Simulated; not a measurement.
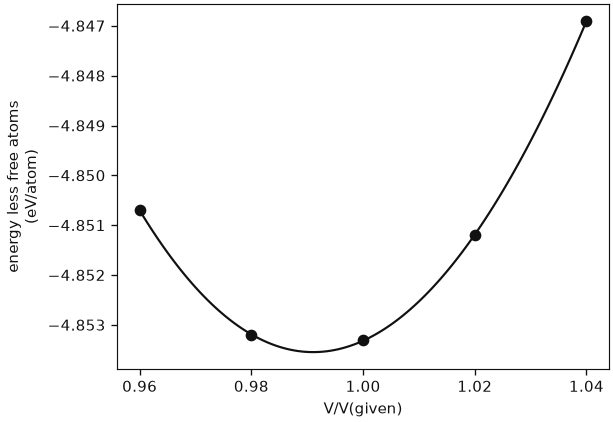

Plotted: energy less free atoms against V/V(given).

Calculation: periodic Kohn-Sham DFT of a crystal at fixed atoms, scaled to the stated factor times the given cell; pressure positive in compression, energy less spherical unpolarised free atoms. Level: PBE.

> For which of these solids was it computed?
A. ZrB, Fm-3m (No. 225), 12.6 Å³/atom
B. La, Fm-3m (No. 225), 37.1 Å³/atom
C. ZnAg, Pm-3m (No. 221), 15.7 Å³/atom

B, La: energy less free atoms from −4.8533 eV/atom to −4.8469 eV/atom, V0 36.8 Å³/atom, B0 24.6 GPa. The others give: ZnAg, energy less free atoms from −1.9567 eV/atom to −1.9177 eV/atom, V0 16.13 Å³/atom, B0 92.5 GPa; ZrB, energy less free atoms from −7.3137 eV/atom to −6.9809 eV/atom.

For La, limits of the calculation: no spin-orbit coupling on heavy atoms.

For ZrB, limits of the calculation: the volumes run don't bracket the minimum of the energy, so any equilibrium value is extrapolated.

Time and hardware: 15 timed runs behind this took 6.3 to 19 s of wall time each (median 8.3 s), on one thread (processor not recorded). The program was a development build.
